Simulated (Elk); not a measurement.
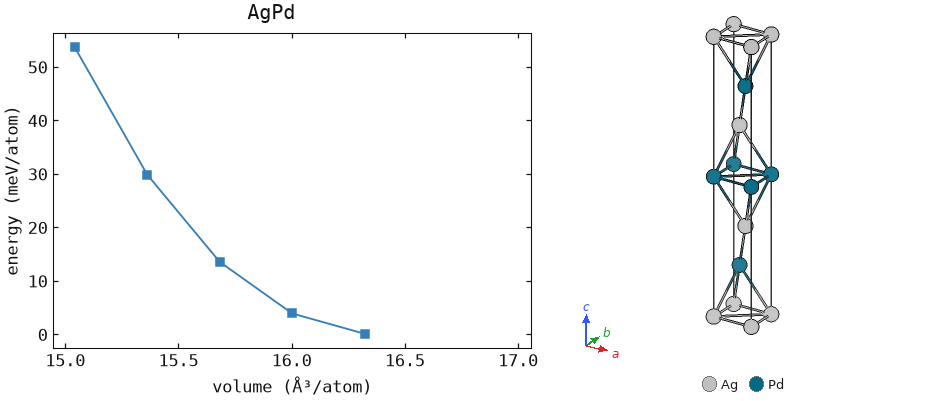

The plot gives the computed energy against volume for AgPd, space group R-3m (No. 166). The conventional cell is drawn beside the plot.

Cell as given: a = 4.913 Å, b = 4.913 Å, c = 4.913 Å, α = 33.40°, β = 33.40°, γ = 33.40°; 2 atoms.

Calculation (Elk 11.2.3 (patched build)): all-electron LAPW DFT, no spin polarisation; energies at scaled volumes of the given cell, shape and fractions fixed, counted from the fit's minimum, third-order Birch-Murnaghan fit. Level: PBE.

```
         setting             value
          k mesh          11×11×11
     occupations       Fermi–Dirac
  smearing width           0.05 eV
      potentials  APW+lo converged
program settings         rgkmax 10
```

The points at volume 16.64 Å³/atom and 16.96 Å³/atom are left out of the plot. What values does the calculation give there?

```
volume (Å³/atom)  energy (meV/atom)
           16.64               1.47
           16.96               7.31
```

Caveats: the atomic fractions, and in a volume scan the shape, are frozen while scaling, which makes layered, chain and framework solids too stiff.

Timing: the PBE single point behind this (2 atoms in its input) took 23 min of wall time on 2 threads of Arm Neoverse V2. Launch command: `OMP_NUM_THREADS=2 elk`. The host was shared, so the time is rough.
